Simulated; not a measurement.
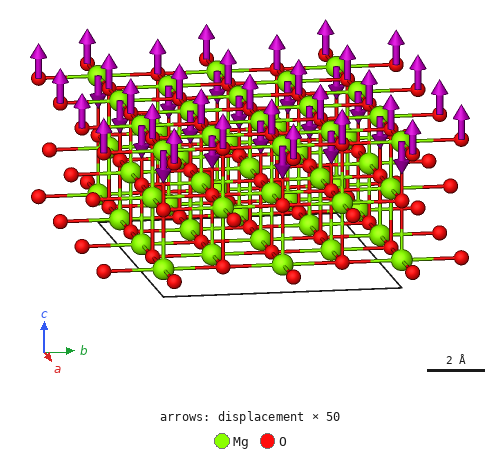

A constrained relaxation of a slab of composition MgO (cut from the Fm-3m phase). The starting structure is drawn; purple arrows show the displacements, magnified 50 times.

The picture is a ball-and-stick view of the 1 × 2 repeat of the cell, outlined in the plane, without the vacuum, seen slightly off an axis.

Case: flat (0 0 1) slab. 12 atoms are held fixed.

These are results of DFT PBE, scalar-relativistic, plane waves, PAW, not measurements.

Input
```yaml
crystal:
  lattice:
    - [12.7611135581, 0.0, 0.0]
    - [0.0, 4.2537045194, 0.0]
    - [0.0, 0.0, 18.380556779]
  atoms:
    - { symbol: Mg, position: [0.0, 0.0, 0.081607974] }
    - { symbol: O, position: [0.1666666667, 0.0, 0.081607974] }
    - { symbol: Mg, position: [0.0, 0.5, 0.1973200433] }
    - { symbol: O, position: [0.1666666667, 0.5, 0.1973200433] }
    - { symbol: Mg, position: [0.1666666667, 0.0, 0.1973200433] }
    - { symbol: O, position: [0.0, 0.0, 0.1973200433] }
    - { symbol: Mg, position: [0.1666666667, 0.5, 0.081607974] }
    - { symbol: O, position: [0.0, 0.5, 0.081607974] }
    - { symbol: Mg, position: [0.3333333333, 0.0, 0.081607974] }
    - { symbol: O, position: [0.5, 0.0, 0.081607974] }
    - { symbol: Mg, position: [0.3333333333, 0.5, 0.1973200433] }
    - { symbol: O, position: [0.5, 0.5, 0.1973200433] }
    - { symbol: Mg, position: [0.5, 0.0, 0.1973200433] }
    - { symbol: O, position: [0.3333333333, 0.0, 0.1973200433] }
    - { symbol: Mg, position: [0.5, 0.5, 0.081607974] }
    - { symbol: O, position: [0.3333333333, 0.5, 0.081607974] }
    - { symbol: Mg, position: [0.6666666667, 0.0, 0.081607974] }
    - { symbol: O, position: [0.8333333333, 0.0, 0.081607974] }
    - { symbol: Mg, position: [0.6666666667, 0.5, 0.1973200433] }
    - { symbol: O, position: [0.8333333333, 0.5, 0.1973200433] }
    - { symbol: Mg, position: [0.8333333333, 0.0, 0.1973200433] }
    - { symbol: O, position: [0.6666666667, 0.0, 0.1973200433] }
    - { symbol: Mg, position: [0.8333333333, 0.5, 0.081607974] }
    - { symbol: O, position: [0.6666666667, 0.5, 0.081607974] }
    - { symbol: Mg, position: [0.0, 0.0, 0.3130321126] }
    - { symbol: O, position: [0.1666666667, 0.0, 0.3130321126] }
    - { symbol: Mg, position: [0.1666666667, 0.5, 0.3130321126] }
    - { symbol: O, position: [0.0, 0.5, 0.3130321126] }
    - { symbol: Mg, position: [0.3333333333, 0.0, 0.3130321126] }
    - { symbol: O, position: [0.5, 0.0, 0.3130321126] }
    - { symbol: Mg, position: [0.5, 0.5, 0.3130321126] }
    - { symbol: O, position: [0.3333333333, 0.5, 0.3130321126] }
    - { symbol: Mg, position: [0.6666666667, 0.0, 0.3130321126] }
    - { symbol: O, position: [0.8333333333, 0.0, 0.3130321126] }
    - { symbol: Mg, position: [0.8333333333, 0.5, 0.3130321126] }
    - { symbol: O, position: [0.6666666667, 0.5, 0.3130321126] }
basis:
  ecutwfc: 420
kpoints:
  mp_grid: { grid: [2, 6, 1] }
hamiltonian:
  xc: pbe
scf:
  occupations: { method: gaussian, width: 0.05 }
output:
  forces: true
  eigenvalues: true
  populations: true
  write_density: true
  write_potential: true
  elf: true
  volumetric_format: npy
relax:
  adjacent_minimum: "off"
  f_tol: 0.02
  max_steps: 45
  constraints: [{ sites: [0, 1, 6, 7, 8, 9, 14, 15, 16, 17, 22, 23] }]
efield:
  axis: 3
  dipole_correction: true
  ramp_width: 0.04
```

Command:
```bash
dft run input.yaml --threads 4 --pin off --max-ram 11264MiB --backend cpu --events-out ev --progress --plain --runs-dir out
```

What did the optimiser do to the structure, and how much energy did it gain?

The largest moves, 0.025 Å, are those of O26, O28, O30, O32, O34 and O36. O26 goes along the normal (+c). Largest moves by element: O 0.025 Å, Mg 0.024 Å. The lattice vectors keep their values. Some distances before and after: Mg11–O32 2.127 → 2.148 Å, O12–Mg31 2.127 → 2.106 Å. Bond angles that change, for instance: Mg25–O28–Mg25 180.0° → 177.3°, O28–Mg35–O36 180.0° → 177.3°. The energy falls by 64.9 meV per cell of the calculation in 3 geometry steps. The largest force component left free by the constraints goes from 0.44 to 0.00076 eV/Å. Cost: 110 s on 4 threads of Intel(R) Xeon(R) Platinum 8488C (Sapphire Rapids) (shared host), peak memory 3.6 GiB.
